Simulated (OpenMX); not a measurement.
# Pd (P6_3/mmc) in OpenMX: settings compared

One crystal, Pd, is run at these levels: PBE, PBE+D3; tasks: single point.

Everything below comes from runs of OpenMX 3.8.5. Logs are shortened: lines on timing, memory, paths and dates and some standing lists are left out, and cuts for length are marked.

## (1) Starting point

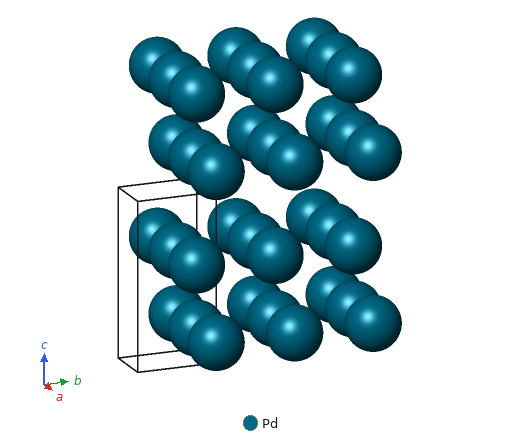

The structure, seen slightly off an axis (palladium blue).

This isn't the form of Pd at room conditions, which is fcc.

## (2) Single point, PBE

The input, run.py:

```python
from ase.io import read
from ase.calculators.openmx import OpenMX

atoms = read('Pd.cif')

def calculator():
    omx = OpenMX(
        label='Pd',
        command='openmx',
        nohup=True,
        xc='GGA-PBE',
        kpts=(9, 9, 5),
        system_currentdirectory='./',
        data_path='./DFT_DATA13',
        level_of_fileout=0,
        definition_of_atomic_species=[['Pd', 'Pd7.0-s3p2d2', 'Pd_PBE13']],
        atoms_speciesandcoordinates_unit='Ang',
        atoms_speciesandcoordinates=[['1', 'Pd', '0', '0', '0', 8.0, 8.0], ['2', 'Pd', '0', '0', '0', 8.0, 8.0]],
        scf_spinpolarization='off',
        scf_electronictemperature=580.226,
        scf_energycutoff=400.0,
        scf_maxiter=100,
        scf_eigenvaluesolver='band',
        scf_mixing_type='rmm-diisk',
        scf_init_mixing_weight=0.05,
        scf_min_mixing_weight=0.001,
        scf_max_mixing_weight=0.3,
        scf_mixing_history=25,
        scf_mixing_startpulay=8,
        scf_criterion=1e-08,
    )
    return omx

atoms.calc = calculator()
print('stress_eV_A3', atoms.get_stress().round(8).tolist())
print('forces_eV_A', atoms.get_forces().round(6).tolist())
print('energy_eV', round(atoms.get_potential_energy(), 6))
```

The input, Pd.cif:

```cif
data_Pd
_cell_length_a 2.78366505
_cell_length_b 2.78366505
_cell_length_c 4.62889300
_cell_angle_alpha 90.00000000
_cell_angle_beta 90.00000000
_cell_angle_gamma 120.00000000
_space_group_name_H-M_alt 'P1'
_space_group_name_Hall 'P 1'
_space_group_IT_number 1
loop_
_space_group_symop_operation_xyz
'x,y,z'
loop_
_atom_site_label
_atom_site_type_symbol
_atom_site_symmetry_multiplicity
_atom_site_Wyckoff_symbol
_atom_site_fract_x
_atom_site_fract_y
_atom_site_fract_z
_atom_site_occupancy
Pd1 Pd 1 a 0.3333333333 0.6666666667 0.2500000000 1
Pd2 Pd 1 a 0.6666666667 0.3333333333 0.7500000000 1
```

Potentials or basis: OpenMX 2013 PBE set, Pd7.0-s3p2d2, grid cutoff 400 Ry.

Launch:

```sh
python run.py > run.log
```

Standard output:

```text
Required cutoff energy (Ryd) for 3D-grids = 400.0000
      Used cutoff energy (Ryd) for 3D-grids = 428.0055, 428.0055, 404.5050
  Num. of grids of a-, b-, and c-axes = 30, 30, 56

  Num.Grid1.    30
  Num.Grid2.    30
  Num.Grid3.    56

  Cell_Volume =    209.622663251145 (Bohr^3)
  GridVol     =      0.004159179826 (Bohr^3)
  Cell vectors (bohr) of the grid cell (gtv)
    gtv_a =  0.175345472949,  0.000000000000,  0.000000000000
    gtv_b = -0.087672736475,  0.151853634013,  0.000000000000
    gtv_c =  0.000000000000,  0.000000000000,  0.156202489294
    |gtv_a| =  0.175345472949
    |gtv_b| =  0.175345472949
    |gtv_c| =  0.156202489294

***********************************************************

***********************************************************
                  SCF history at MD= 1
***********************************************************

   SCF=   1  NormRD=  1.000000000000  Uele= -29.454579205228
   SCF=   2  NormRD=  1.104416794975  Uele= -29.576838759227
   SCF=   3  NormRD=  1.049808449550  Uele= -29.618504589544
   SCF=   4  NormRD=  0.514517094800  Uele= -30.030268176754
   SCF=   5  NormRD=  0.220589573268  Uele= -30.278997118692
   SCF=   6  NormRD=  0.134328138626  Uele= -30.358542285649
   SCF=   7  NormRD=  0.092848475838  Uele= -30.386828460311
   SCF=   8  NormRD=  0.065567132315  Uele= -30.398644789225
   SCF=   9  NormRD=  0.008710973493  Uele= -30.408720302502
   SCF=  10  NormRD=  0.001408666693  Uele= -30.416287274820
   SCF=  11  NormRD=  0.000158027101  Uele= -30.415730053038
   SCF=  12  NormRD=  0.000043246276  Uele= -30.415718542672
   SCF=  13  NormRD=  0.000386400280  Uele= -30.415720791883
   SCF=  14  NormRD=  0.000001515449  Uele= -30.415722676930
   SCF=  15  NormRD=  0.000000367885  Uele= -30.415722094127
   SCF=  16  NormRD=  0.000000014490  Uele= -30.415721828829
   SCF=  17  NormRD=  0.000000002858  Uele= -30.415721820004

***********************************************************
        Total energy (Hartree) at MD = 1
***********************************************************

  Uele.        -30.415721820004

  Ukin.         85.029464513099
  UH0.       -3364.983532405591
  UH1.           0.008210451300
  Una.         -69.006038753262
  Unl.         -16.065241527315
  Uxc0.        -15.120414868479
  Uxc1.        -15.120414868479
  Ucore.      3197.893016200436
  Uhub.          0.000000000000
  Ucs.           0.000000000000
  Uzs.           0.000000000000
  Uzo.           0.000000000000
  Uef.           0.000000000000
  UvdW           0.000000000000
  Utot.       -197.364951258290

  Note:
[... 19 lines left out ...]
  (see also PRB 72, 045121(2005) for the energy contributions)

  Chemical potential (Hartree)      -0.212175667584

***********************************************************
           Eigenvalues (Hartree) of SCF KS-eq.
***********************************************************

   Chemical Potential (Hatree) =  -0.21217566758351
   Number of States            =  32.00000000000004
   Eigenvalues
              Up-spin           Down-spin

   kloop=0
   k1=  -0.44444 k2=  -0.44445 k3=  -0.40000

    1   -2.04121482780770  -2.04121482780770
    2   -2.04067899438804  -2.04067899438804
    3   -2.03428118422822  -2.03428118422822
    4   -2.03338943986294  -2.03338943986294
    5   -2.03180843231533  -2.03180843231533
    6   -2.03088715100135  -2.03088715100135
[... 16 lines left out ...]
   23    0.40305684891504   0.40305684891504
   24    0.40772383072550   0.40772383072550
   [... 14 higher levels ...]

   kloop=1
   k1=  -0.44444 k2=  -0.44445 k3=  -0.20000

    1   -2.04100176336271  -2.04100176336271
    2   -2.03974364983852  -2.03974364983852
    3   -2.03490095674053  -2.03490095674053
    4   -2.03330932516781  -2.03330932516781
    5   -2.03259471031053  -2.03259471031053
    6   -2.03071461210186  -2.03071461210186
[... 16 lines left out ...]
   23    0.34530222626862   0.34530222626862
   24    0.38416851675745   0.38416851675745
   [... 14 higher levels ...]

   [... 200 further k-points ...]

   kloop=202
   k1=   0.00000 k2=  -0.00000 k3=   0.00000

    1   -2.03924278526987  -2.03924278526987
    2   -2.03094833574196  -2.03094833574196
    3   -2.03084552154871  -2.03084552154871
    4   -2.02998998850126  -2.02998998850126
    5   -2.02988698231175  -2.02988698231175
    6   -2.02846017928932  -2.02846017928932
[... 16 lines left out ...]
   23    0.72514561839903   0.72514561839903
   24    0.88220559540374   0.88220559540374
   [... 14 higher levels ...]

***********************************************************
                   Mulliken populations
***********************************************************

  Total spin moment (muB)   0.000000000

                    Up spin      Down spin     Sum           Diff
      1   Pd      8.000000000  8.000000000  16.000000000   0.000000000
      2   Pd      8.000000000  8.000000000  16.000000000   0.000000000

 Sum of MulP: up   =    16.00000 down          =    16.00000
              total=    32.00000 ideal(neutral)=    32.00000

  Decomposed Mulliken populations

    1   Pd          Up spin      Down spin     Sum           Diff
            multiple
  s           0    0.290321895  0.290321895   0.580643791   0.000000000
   sum over m      0.290321895  0.290321895   0.580643791   0.000000000
  s           1   -0.015690115 -0.015690115  -0.031380230   0.000000000
   sum over m     -0.015690115 -0.015690115  -0.031380230   0.000000000
  s           2    0.000419245  0.000419245   0.000838490   0.000000000
   sum over m      0.000419245  0.000419245   0.000838490   0.000000000
   sum over m+mul  0.275051025  0.275051025   0.550102051   0.000000000
  px          0    0.996580630  0.996580630   1.993161259   0.000000000
  py          0    0.996582764  0.996582764   1.993165529   0.000000000
  pz          0    0.996754561  0.996754561   1.993509122   0.000000000
   sum over m      2.989917955  2.989917955   5.979835910   0.000000000
  px          1    0.088452114  0.088452114   0.176904229   0.000000000
  py          1    0.088504428  0.088504428   0.177008856   0.000000000
  pz          1    0.087682846  0.087682846   0.175365692   0.000000000
   sum over m      0.264639388  0.264639388   0.529278776   0.000000000
   sum over m+mul  3.254557343  3.254557343   6.509114686   0.000000000
  d3z^2-r^2   0    0.883586079  0.883586079   1.767172157   0.000000000
  dx^2-y^2    0    0.892719914  0.892719914   1.785439827   0.000000000
  dxy         0    0.893930062  0.893930062   1.787860124   0.000000000
  dxz         0    0.925682188  0.925682188   1.851364376   0.000000000
  dyz         0    0.925471986  0.925471986   1.850943971   0.000000000
   sum over m      4.521390228  4.521390228   9.042780456   0.000000000
  d3z^2-r^2   1   -0.013175311 -0.013175311  -0.026350623   0.000000000
  dx^2-y^2    1   -0.011282116 -0.011282116  -0.022564232   0.000000000
  dxy         1   -0.011168191 -0.011168191  -0.022336383   0.000000000
  dxz         1   -0.007690409 -0.007690409  -0.015380817   0.000000000
  dyz         1   -0.007682569 -0.007682569  -0.015365138   0.000000000
   sum over m     -0.050998597 -0.050998597  -0.101997193   0.000000000
   sum over m+mul  4.470391631  4.470391631   8.940783263   0.000000000

    2   Pd          Up spin      Down spin     Sum           Diff
            multiple
  s           0    0.290321895  0.290321895   0.580643791   0.000000000
   sum over m      0.290321895  0.290321895   0.580643791   0.000000000
  s           1   -0.015690115 -0.015690115  -0.031380230   0.000000000
   sum over m     -0.015690115 -0.015690115  -0.031380230   0.000000000
  s           2    0.000419245  0.000419245   0.000838490   0.000000000
   sum over m      0.000419245  0.000419245   0.000838490   0.000000000
   sum over m+mul  0.275051025  0.275051025   0.550102051   0.000000000
  px          0    0.996580630  0.996580630   1.993161259   0.000000000
  py          0    0.996582764  0.996582764   1.993165529   0.000000000
  pz          0    0.996754561  0.996754561   1.993509122   0.000000000
   sum over m      2.989917955  2.989917955   5.979835910   0.000000000
  px          1    0.088452114  0.088452114   0.176904229   0.000000000
  py          1    0.088504428  0.088504428   0.177008856   0.000000000
  pz          1    0.087682846  0.087682846   0.175365692   0.000000000
   sum over m      0.264639388  0.264639388   0.529278776   0.000000000
   sum over m+mul  3.254557343  3.254557343   6.509114686   0.000000000
  d3z^2-r^2   0    0.883586079  0.883586079   1.767172157   0.000000000
  dx^2-y^2    0    0.892719914  0.892719914   1.785439828   0.000000000
  dxy         0    0.893930062  0.893930062   1.787860124   0.000000000
  dxz         0    0.925682188  0.925682188   1.851364376   0.000000000
  dyz         0    0.925471986  0.925471986   1.850943971   0.000000000
   sum over m      4.521390228  4.521390228   9.042780456   0.000000000
  d3z^2-r^2   1   -0.013175311 -0.013175311  -0.026350623   0.000000000
  dx^2-y^2    1   -0.011282116 -0.011282116  -0.022564232   0.000000000
  dxy         1   -0.011168191 -0.011168191  -0.022336383   0.000000000
  dxz         1   -0.007690409 -0.007690409  -0.015380817   0.000000000
  dyz         1   -0.007682569 -0.007682569  -0.015365138   0.000000000
   sum over m     -0.050998597 -0.050998597  -0.101997193   0.000000000
   sum over m+mul  4.470391631  4.470391631   8.940783263   0.000000000

***********************************************************
       xyz-coordinates (Ang) and forces (Hartree/Bohr)
***********************************************************

<coordinates.forces
  2
    1    Pd    -0.00000   1.60715   1.15722  -0.000076411006  0.000028268299 -0.000000005082
    2    Pd     1.39183   0.80357   3.47167   0.000076411006 -0.000028268299  0.000000005082
coordinates.forces>

***********************************************************
       Fractional coordinates of the final structure
***********************************************************

     1     Pd     0.33333333330000   0.66666666670000   0.25000000000000
     2     Pd     0.66666666670000   0.33333333330000   0.75000000000000
```

Wall time 76 s (1 thread of AMD EPYC 9R45 (Zen 5), shared host); peak memory 0.7 GiB.

What came out:

| Quantity | Value |
| --- | --- |
| Free energy | -5370.6255 eV |
| Pressure | 2.3 GPa |
| Largest force | 0.004 eV/Å |
| Band gap on the k mesh | none (metal or under the smearing width) |

Forces in eV/Å, atoms in the order of the input:
```
Pd  -0.004  0.001  0.000
Pd   0.004 -0.001  0.000
```

Caveat: the basis of atomic orbitals isn't converged, which shifts pressures, moduli and gaps.

## (3) Single point, PBE+D3

run.py, as its differences from that of step 2:

```diff
@@ -2,2 +2,4 @@
 from ase.calculators.openmx import OpenMX
+from ase.calculators.mixing import SumCalculator
+from dftd3.ase import DFTD3
 
@@ -31,3 +33,3 @@
     )
-    return omx
+    return SumCalculator([omx, DFTD3(method='pbe', damping='d3zero')])
 
@@ -37 +39,2 @@
 print('energy_eV', round(atoms.get_potential_energy(), 6))
+print('dispersion_eV', round(atoms.calc.mixer.calcs[1].get_potential_energy(atoms), 6))
```

Pd.cif is that of step 2.

Potentials or basis: OpenMX 2013 PBE set, Pd7.0-s3p2d2, grid cutoff 400 Ry.

Launch:

```sh
python run.py > run.log
```

Wall time 79 s (1 thread of AMD EPYC 9R45 (Zen 5), shared host); peak memory 0.7 GiB.

It converged, with:

```
Free energy                : -5371.7271 eV
Pressure                   : -4.8 GPa
Largest force              : 0.004 eV/Å
Band gap on the k mesh     : none (metal or under the smearing width)
Dispersion energy per atom : -0.551 eV
```

Forces in eV/Å, atoms in the order of the input:
```
Pd  -0.004  0.001  0.000
Pd   0.004 -0.001  0.000
```

Levels at points of the mesh, in eV from the Fermi level:
```tsv
k point	band 12	band 13	band 14	band 15	band 16	band 17	band 18	band 19	band 20	band 21
(0.00, 0.00, 0.00)	-2.19	-2.18	-1.55	-1.55	-0.26	-0.25	1.01	6.68	11.00	18.45
```

Caveat: the basis of atomic orbitals isn't converged, which shifts pressures, moduli and gaps; pairwise dispersion overbinds metals, which lowers pressure and volume.
